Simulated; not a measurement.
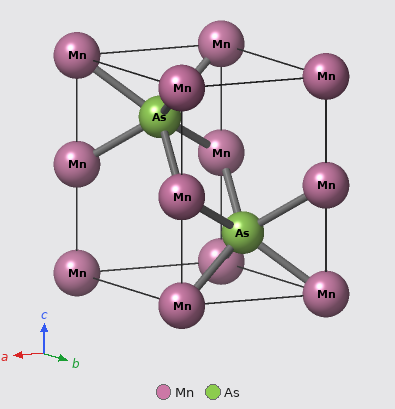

The crystal in a ball-and-stick representation, seen from a general direction. Lines trace the edges of the conventional unit cell.

Connected in the drawing: As–Mn up to 3.24 Å (cut-off distances).

Question: Determine the stoichiometry.

Answer: MnAs. The cell holds 2 Mn, 2 As, counting shared atoms by their share.

Question: Space group?

Answer: P6_3/mmc (No. 194), with Mn on 2a and As on 2c.

Question: What structure family is shown?

Answer: Nickel arsenide (NiAs) type.

Its origin is a structure as deposited in the Crystallography Open Database. Earlier steps of the study may have refined or changed the cell and positions. An electronic-structure calculation with the program was run on it.

At this level of theory the cell isn't at rest (stretched, at -14 GPa), so its distances can differ from those at equilibrium, the more so the softer the solid.

The LDA single point behind this (4 atoms in its input) took 9.2 s (wall time) on 4 threads of Arm Neoverse V1, with a peak memory of 0.55 GiB. The host was shared with other jobs. The program was a development build.
